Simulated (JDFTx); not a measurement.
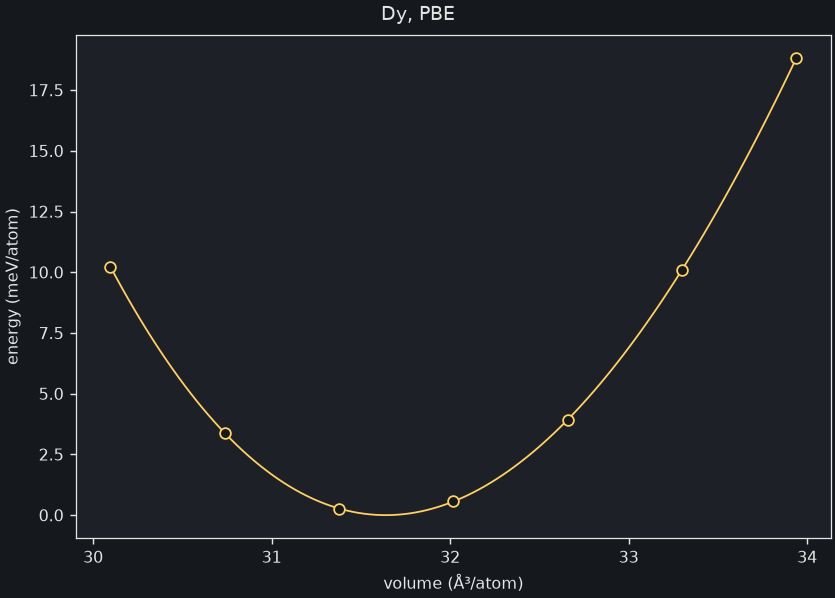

The plot gives the computed energy against volume for Dy, space group Im-3m (No. 229).

Cell as given: a = 3.465 Å, b = 3.465 Å, c = 3.465 Å, α = 109.47°, β = 109.47°, γ = 109.47°; 1 atom.

Calculation (JDFTx 1.7.0 (patched build)): plane-wave DFT, no spin polarisation; energies at scaled volumes of the given cell, shape and fractions fixed, counted from the fit's minimum, third-order Birch-Murnaghan fit. Level: PBE.

- k mesh: 9×9×9
- occupations: Fermi–Dirac
- smearing width: 0.05 eV
- potentials: PseudoDojo SR PBE 0.4 3plus
- wave cutoff: 653.1 eV
- density cutoff: 2612 eV

What equilibrium volume and bulk modulus follow from the curve?

A third-order Birch–Murnaghan fit gives V0 = 31.64 Å³/atom, B0 = 40.3 GPa and B′ = 3.8.

Caveats: f electrons in core; spin polarisation left out, magnetic elements.
